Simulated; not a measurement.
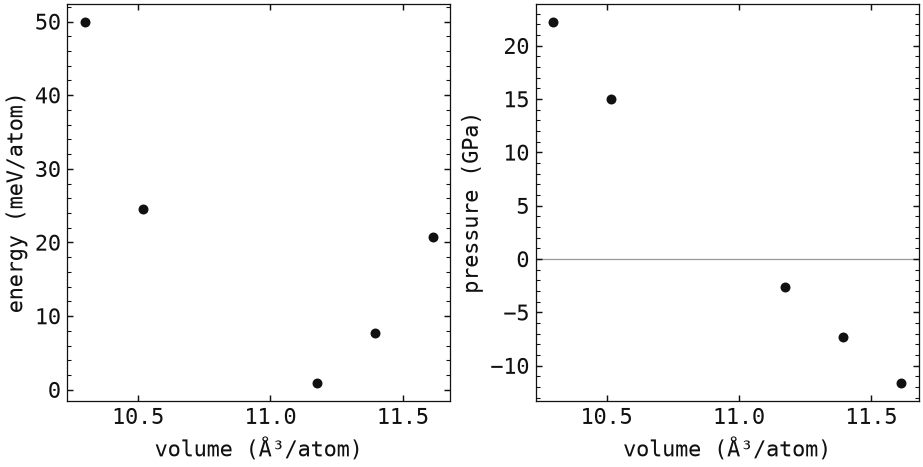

The picture above shows the energy and pressure against volume for HfO₂, space group Pca2_1 (No. 29).

Cell as given: a = 5.219 Å, b = 5.005 Å, c = 5.033 Å, α = 90.00°, β = 90.00°, γ = 90.00°; 12 atoms.

Method: plane-wave DFT, no spin polarisation; energies at scaled volumes of the given cell, shape and fractions fixed, counted from the fit's minimum, third-order Birch-Murnaghan fit. Level: r2SCAN with D4.

```csv
setting,value
k mesh,5×6×5
occupations,Fermi–Dirac
smearing width,0.05 eV
potentials,built-in PAW
wave cutoff,500 eV
density cutoff,2000 eV
```

The points at volume 10.74 Å³/atom and 10.96 Å³/atom are left out of the plot. What values does the calculation give there?

| volume (Å³/atom) | energy (meV/atom) | pressure (GPa) |
| --- | --- | --- |
| 10.74 | 8.52 | 8.53 |
| 10.96 | 0.91 | 2.69 |

Limits of the calculation: the atomic fractions, and in a volume scan the shape, are frozen while scaling, which makes layered, chain and framework solids too stiff.

Run time: the r2SCAN+D4 equation of state behind this (12 atoms in its input) needed 3 min of wall time on 2 threads of Intel Xeon Platinum 8581C (Emerald Rapids). The host was shared, so the time is rough. The program was a development build.
